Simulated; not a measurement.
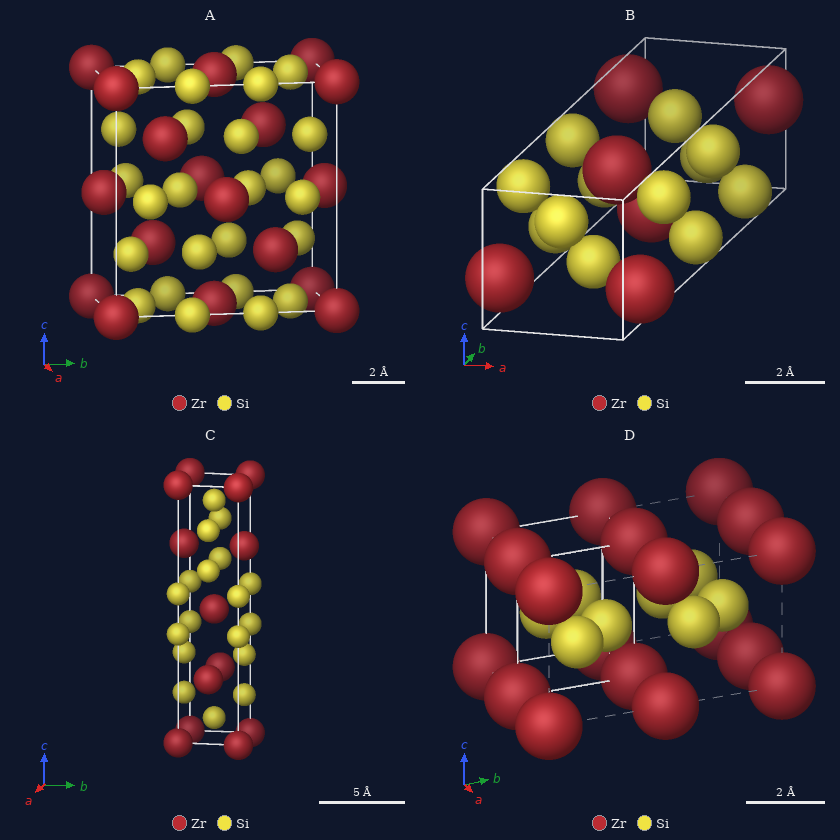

Four structures of ZrSi$_{2}$, each relaxed to rest (conventional cells in solid outline, small ones repeated, each panel with its own scale). Method: DFT PBE, scalar-relativistic, plane waves, PAW, without spin polarisation.

### Give the type and space group of each panel.

A: 24 atoms a cell on a face-centred orthorhombic lattice, Fddd; B: 12 atoms a cell on a base-centred orthorhombic lattice, Cmcm; C: 12 atoms a cell on a body-centred tetragonal lattice, I4_1/amd; D: AlB₂ type, P6/mmm.

### Which of these is lowest in energy, and how far above it do the others lie?

B, then A (+99 meV/atom), C (+332 meV/atom) and D (+361 meV/atom), energies at zero smearing.

### Collect the results in a table.

| panel | structure | E − E(lowest) (meV/atom) | volume (Å³/atom) | gap (eV) |
| --- | --- | --- | --- | --- |
| B | Cmcm | 0 | 16.8 | metal |
| A | Fddd | 99 | 16.7 | metal |
| C | I4_1/amd | 332 | 17.3 | metal |
| D | P6/mmm | 361 | 16.8 | metal |

Some of these may be structure types tried for this composition rather than known phases, and the most stable form need not be among them. Gaps are taken on the k-mesh, the band path or extra points of each run.

Wall time of the runs: PBE single point (12 atoms), 68 s; PBE cell relaxation (3 runs, 3 to 6 atoms), 30 s to 7.5 min each. They ran on one thread of various Arm Neoverse and Intel Xeon processors. The times give a sense of scale, and aren't a controlled comparison. The hosts were shared with other jobs. The program was a development build.
